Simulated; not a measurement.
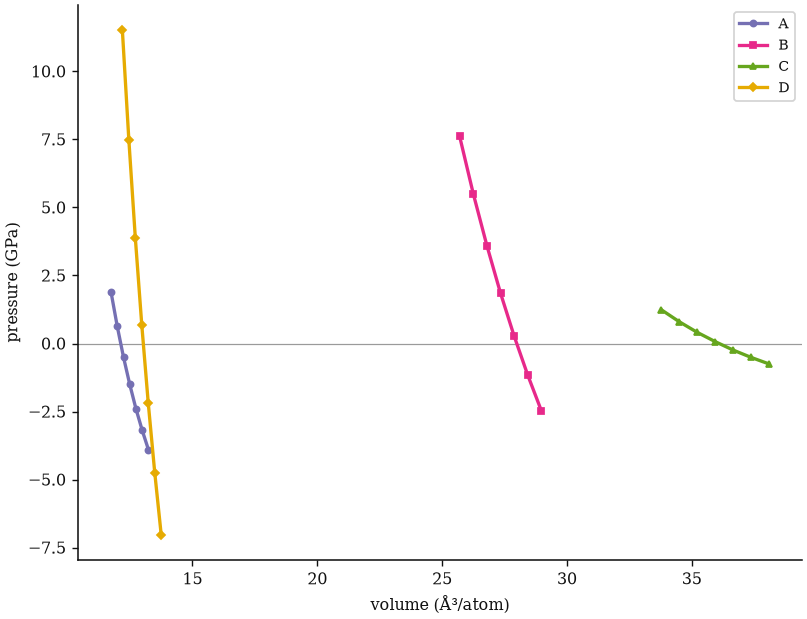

Plotted: pressure against volume, with one curve for each compound, for CdO, KBr, LaP and NaF (all in space group Fm-3m (No. 225)). The labels are replaced by letters.

Computed with an electronic-structure code: plane-wave DFT, no spin polarisation; energies at scaled volumes of the given cell, shape and fractions fixed, counted from the fit's minimum, third-order Birch-Murnaghan fit. Level: r2SCAN.

| setting | value |
| --- | --- |
| occupations | Fermi–Dirac |
| smearing width | 0.05 eV |
| potentials | built-in PAW |
| wave cutoff | 500 eV |
| density cutoff | 2000 eV |

### Which letter stands for which compound?

A: NaF; B: LaP; C: KBr; D: CdO.

Limits of the calculation: state may lie high (LaP).

Cost: 4 timed runs behind this (r2SCAN equation of state; inputs of 2 atoms) took 10 to 33 s of wall time each, on 1 to 2 threads of Arm Neoverse N1 or Intel Xeon at 2.3 GHz. The hosts were shared, so the times are rough. The program was a development build.
